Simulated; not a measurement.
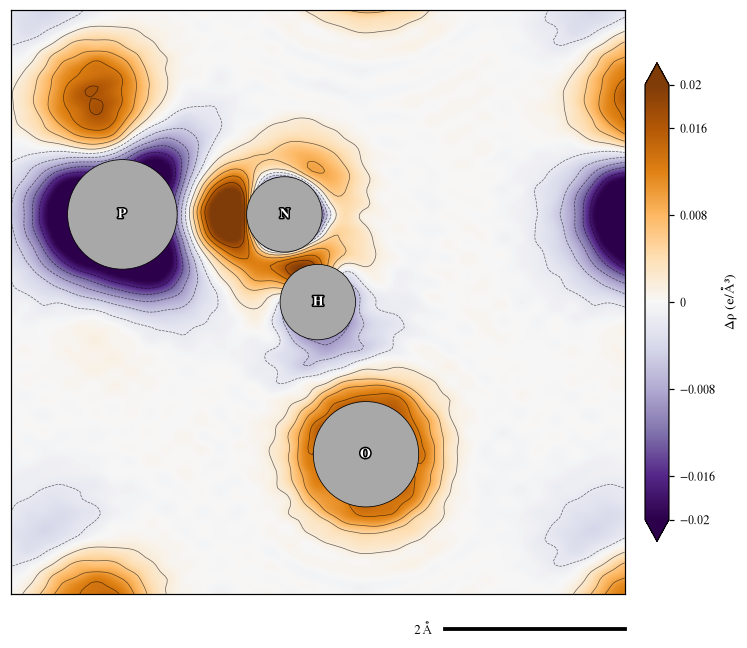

NaPH₃NO₃. Difference of the valence pseudo-densities of two functionals at the same geometry, on the (11̄0) plane of the calculation cell: one of PBE and r2SCAN less the other.

Both computed with an electronic-structure code (plane waves, PAW), on the same k-point mesh. Grey discs cover the atomic cores.

```
CELL_PARAMETERS angstrom
5.80626 0.00000 0.00000
-2.90313 5.02837 0.00000
0.00000 0.00000 6.14105
ATOMIC_POSITIONS crystal
Na 0.00000 0.00000 0.99931
Na 0.00000 0.00000 0.49931
H 0.49177 0.64678 0.66247
H 0.15501 0.50823 0.66247
H 0.35322 0.84499 0.66247
H 0.50823 0.35322 0.16247
H 0.84499 0.49177 0.16247
H 0.64678 0.15501 0.16247
P 0.33333 0.66667 0.30765
P 0.66667 0.33333 0.80765
N 0.33333 0.66667 0.60177
N 0.66667 0.33333 0.10177
O 0.14796 0.77314 0.24999
O 0.62518 0.85204 0.24999
O 0.22686 0.37482 0.24999
O 0.85204 0.22686 0.74999
O 0.37482 0.14796 0.74999
O 0.77314 0.62518 0.74999
```

Q: Which was subtracted from which, and what does the map show?

A: It is r2SCAN less PBE. Against PBE, r2SCAN gives more density around N (+0.009 e/Å³ on average at 0.8 Å from the nucleus), more density around O (+0.012 e/Å³ on average at 0.7 Å from the nucleus) and a change of +0.014 e/Å³ at the midpoint of N–H and +0.016 e/Å³ at the midpoint of P–N.

Of two timed runs behind this (inputs of 18 atoms), the shorter needed 14 s of wall time and the longer 29 s, on one thread of Intel Xeon Platinum 8488C (Sapphire Rapids). Launch command: `dft run input.yaml --threads 1 --pin off --max-ram 2560MiB --backend cpu --events-out ev --progress --plain --runs-dir out`. The hosts were shared with other jobs. The program was a development build.
